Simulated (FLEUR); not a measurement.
# Energy of AlCo along an even scaling of the cell

System: AlCo (Pm-3m, 2 atoms in the cell).
Method: Kohn-Sham DFT of a periodic cell, LDA, all-electron, spin-polarised (FLEUR MaX-R8.1 (later development tree)).

The 5 runs differ only in the geometry, by an even scaling of the cell at fixed fractional positions. The structure derives from a Materials Project entry.

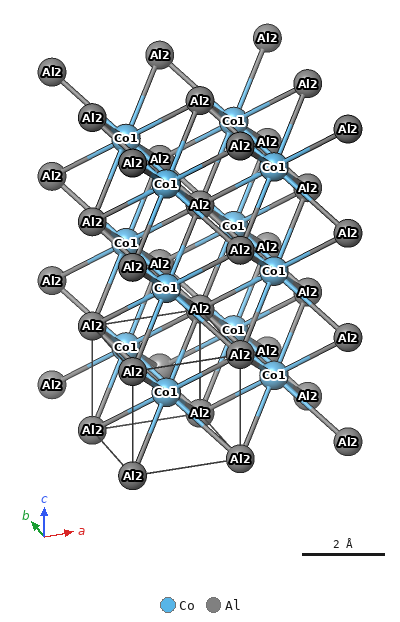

Figure 1. The structure of run 3 (ball-and-stick view of the cell of the calculation, repeated 2 × 2 × 3, seen at an oblique angle; atoms are numbered from 1 in the order of the input). An atom can appear more than once, as a periodic image.

### Input of run 3
```
<?xml version="1.0" encoding="UTF-8" standalone="no"?>
<fleurInput fleurInputVersion="0.39">
   <comment>
      AlCo                                                                                                
   </comment>
   <calculationSetup>
      <cutoffs Kmax="5.05" Gmax="15.7" GmaxXC="15.7" numbands="0"/>
      <scfLoop itmax="60" minDistance="0.00001" maxIterBroyd="15" imix="Anderson" alpha="0.05" precondParam="0.0" spinf="2.0" sdNocoIR="T"/>
      <coreElectrons ctail="T" frcor="F" kcrel="0" coretail_lmax="0"/>
      <xcFunctional name="vwn" relativisticCorrections="F"/>
      <magnetism jspins="2"/>
      <soc l_soc="F" theta="0.0" phi="0.0" spav="F"/>
      <expertModes spex="0" secvar="F"/>
      <geometryOptimization l_f="F" forcealpha="1.0" forcemix="BFGS" epsdisp="0.00001" epsforce="0.00001"/>
      <ldaU l_linMix="F" mixParam="0.05" spinf="1.0"/>
   </calculationSetup>
   <cell>
      <bzIntegration valenceElectrons="28.0" mode="hist" fermiSmearingEnergy="0.00183747">
         <kPointListSelection listName="default-1"/>
         <!-- k-points included here -->
         <xi:include xmlns:xi="http://www.w3.org/2001/XInclude" href="kpts.xml"> </xi:include>
      </bzIntegration>
      <!-- symmetry operations included here -->
      <xi:include xmlns:xi="http://www.w3.org/2001/XInclude" href="sym.xml"> </xi:include>
      <bulkLattice scale="1.0000000000">
         <bravaisMatrix>
            <row-1>    5.3278999017180997     0.0000000000000000     0.0000000000000000</row-1>
            <row-2>    0.0000000000000000     5.3278999017180997     0.0000000000000000</row-2>
            <row-3>    0.0000000000000000     0.0000000000000000     5.3278999017180997</row-3>
         </bravaisMatrix>
      </bulkLattice>
   </cell>
   <atomSpecies>
      <species name="Cobalt (Co2.001" element="Co" atomicNumber="27">
         <mtSphere radius="2.2" gridPoints="751" logIncrement="0.016"/>
         <atomicCutoffs lmax="9" lnonsphr="9"/>
         <electronConfig flipSpins="F">
            <coreConfig>(1s1/2) (2s1/2) (2p1/2) (2p3/2)</coreConfig>
            <valenceConfig>(3s1/2) (3p1/2) (3p3/2) (4s1/2) (3d3/2) (3d5/2)</valenceConfig>
            <stateOccupation state="(3d3/2)" spinUp="1.5005" spinDown="1.2995"/>
            <stateOccupation state="(3d5/2)" spinUp="3.0" spinDown="1.2"/>
         </electronConfig>
         <energyParameters s="4" p="4" d="3" f="4"/>
         <lo type="SCLO" l="0" n="3" eDeriv="0"/>
         <lo type="SCLO" l="1" n="3" eDeriv="0"/>
         <lo type="SCLO" l="1" n="3" eDeriv="1"/>
         <lo type="SCLO" l="2" n="3" eDeriv="2"/>
         <lo type="SCLO" l="3" n="4" eDeriv="2"/>
      </species>
      <species name="Aluminum (Al)" element="Al" atomicNumber="13">
         <mtSphere radius="1.94" gridPoints="661" logIncrement="0.017"/>
         <atomicCutoffs lmax="8" lnonsphr="8"/>
         <electronConfig flipSpins="F">
            <coreConfig>(1s1/2)</coreConfig>
            <valenceConfig>(2s1/2) (2p1/2) (2p3/2) (3s1/2) (3p1/2) (3p3/2)</valenceConfig>
            <stateOccupation state="(3p1/2)" spinUp="0.166667" spinDown="0.166667"/>
            <stateOccupation state="(3p3/2)" spinUp="0.333333" spinDown="0.333333"/>
         </electronConfig>
         <energyParameters s="3" p="3" d="3" f="4"/>
         <lo type="SCLO" l="0" n="2" eDeriv="0"/>
         <lo type="SCLO" l="1" n="2" eDeriv="0"/>
         <lo type="SCLO" l="2" n="3" eDeriv="2"/>
         <lo type="SCLO" l="3" n="4" eDeriv="2"/>
      </species>
   </atomSpecies>
   <atomGroups>
      <atomGroup species="Cobalt (Co2.001">
         <relPos label="                   1">1.000/2.000 1.000/2.000 1.000/2.000</relPos>
         <force calculate="T" relaxXYZ="TTT"/>
      </atomGroup>
      <atomGroup species="Aluminum (Al)">
         <relPos label="                   2">.0000000000 .0000000000 .0000000000</relPos>
         <force calculate="T" relaxXYZ="TTT"/>
      </atomGroup>
   </atomGroups>
   <output dos="F" band="F" slice="F">
      <checks vchk="F" cdinf="F"/>
      <bandDOS minEnergy="-.5*Htr" maxEnergy="0.5*Htr" sigma="0.015" storeEVData="T"/>
      <vacuumDOS vacdos="F" integ="F" star="F" nstars="0" locx1="0.0" locy1="0.0" locx2="0.0" locy2="0.0" nstm="0" tworkf="0.0"/>
      <unfoldingBand unfoldBand="F" supercellX="1" supercellY="1" supercellZ="1"/>
      <plotting iplot="0" polar="F">
         <plot TwoD="T" vec1="  1.0  0.0  0.0" vec2="  0.0  1.0  0.0" vec3="  0.0  0.0  1.0" zero="  0.0  0.0  0.0" file="plot"/>
      </plotting>
      <chargeDensitySlicing numkpt="0" minEigenval="0.0" maxEigenval="0.0" nnne="0" pallst="F"/>
      <specialOutput eonly="F"/>
      <moessbauerParams electricFieldGradient="T" isomerShift="T" coreHyperfine="T" valenceHyperfine="T"/>
      <magneticCircularDichroism mcd="F" energyLo="-10.0" energyUp="0.0"/>
   </output>
  <!-- We include the file relax.xml here to enable relaxations (see documentation) -->
  <xi:include xmlns:xi="http://www.w3.org/2001/XInclude" href="relax.xml"> <xi:fallback/> </xi:include>
</fleurInput>
```

Command:
```bash
inpgen -f crystal.txt -profile fastHighL; fleur_MPI
```

Lattice vectors (Å) and fractional positions of run 3:
```
   2.819403    0.000000    0.000000
   0.000000    2.819403    0.000000
   0.000000    0.000000    2.819403
Co  0.500000  0.500000  0.500000
Al  0.000000  0.000000  0.000000
```

Run 2 has the same physical settings and fractional positions; its lattice vectors (Å) are:
```
   2.781298    0.000000    0.000000
   0.000000    2.781298    0.000000
   0.000000    0.000000    2.781298
```

### Results, with one run withheld

| run | volume per atom (Å³) | free energy per atom, from the lowest run given (meV) |
| --- | --- | --- |
| 1 | 10.533 | 2.08 |
| 2 | 10.758 | ? |
| 3 | 11.206 | 0.00 |
| 4 | 11.654 | 25.38 |
| 5 | 11.878 | 44.49 |

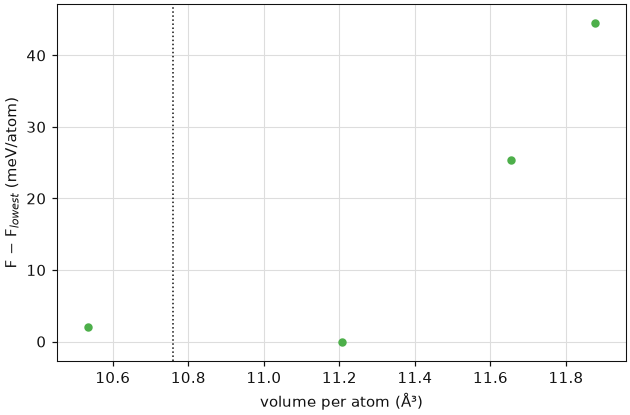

Figure 2. Free energy per atom of the runs given; the dotted line marks run 2.

Fit the runs given and predict run 2.

A quadratic polynomial in V^(−2/3) (the Birch–Murnaghan form), fitted to the 4 runs given, misses them by at most 0.03 meV per atom. With x = V^(−2/3) − 0.19861 Å⁻², it reads F = 3.6727 − 3782.8 x + 3.8041e+05 x² (meV per atom). At run 2 it gives −4.73 meV per atom, and the run itself gives −4.76. The fit has its minimum at 10.887 Å³ per atom, where V d²F/dV² gives 206 GPa: the bulk modulus at this level, since symmetry fixes the shape and the positions.

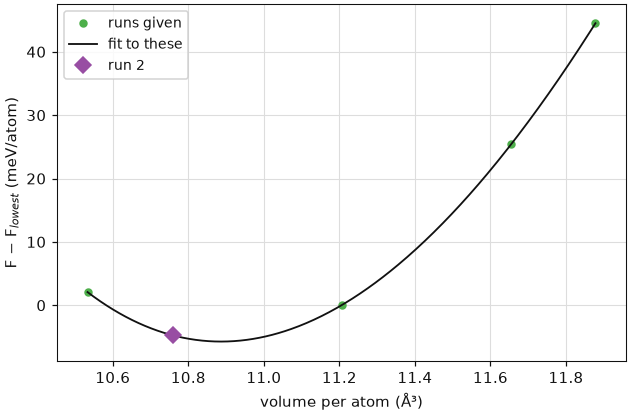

Figure 3. The fit and the withheld run.

### Output (run 2)
```
Welcome to FLEUR        (www.flapw.de)
      MaX-Release 8.1          (www.max-centre.eu)

 ========== k-point set info ==========
 Selected k-point list: default-1
 k-point list type: mesh
 9 x 9 x 9
 Number of k points: 35

 ------------Calculation Setup---------------------------
 Number of MPI-tasks      :            1
 Number of PE/node        :            1
 Number of OMP-threads    :            1
 Most efficient MPI parallelization for:
           1           5           7          35
 Additional eigenvalue parallelization possible
 Number of basis functions:          392
 Approximate size of matrices (H+S) per k-point:         0.002 GB
 --------------------------------------------------------

 Iteration:     1   Distance:      32.64967563 me/bohr^3

 Iteration:     2   Distance:      31.04781645 me/bohr^3

 Iteration:     3   Distance:      24.74681113 me/bohr^3

 Iteration:     4   Distance:       9.73395871 me/bohr^3

 Iteration:     5   Distance:       9.19924486 me/bohr^3

 Iteration:     6   Distance:       8.60766265 me/bohr^3

 Iteration:     7   Distance:       5.29231102 me/bohr^3

 Iteration:     8   Distance:       5.08242065 me/bohr^3

 Iteration:     9   Distance:       1.62022565 me/bohr^3

 Iteration:    10   Distance:       3.20551672 me/bohr^3

 Iteration:    11   Distance:       0.56114630 me/bohr^3

 Iteration:    12   Distance:       0.38831001 me/bohr^3

 Iteration:    13   Distance:       0.08382410 me/bohr^3

 Iteration:    14   Distance:       0.09540733 me/bohr^3

 Iteration:    15   Distance:       0.00870157 me/bohr^3

 Iteration:    16   Distance:       0.00848229 me/bohr^3

 Iteration:    17   Distance:       0.00772311 me/bohr^3

 Iteration:    18   Distance:       0.00167688 me/bohr^3

 Iteration:    19   Distance:       0.00052884 me/bohr^3

 Iteration:    20   Distance:       0.00009615 me/bohr^3

 Iteration:    21   Distance:       0.00011869 me/bohr^3

 Iteration:    22   Distance:       0.00001443 me/bohr^3

 Iteration:    23   Distance:       0.00000233 me/bohr^3

 ********************************************************************
 Run finished successfully
 Stop message:
   all done
 ********************************************************************
```

Timing: 5 timed runs behind this (LDA equation of state; inputs of 2 atoms) needed 2.6 to 3.3 min of wall time each (median 3.1 min), on one thread of Intel Xeon at 2.5 GHz (Skylake/Cascade Lake). The hosts were shared with other jobs.
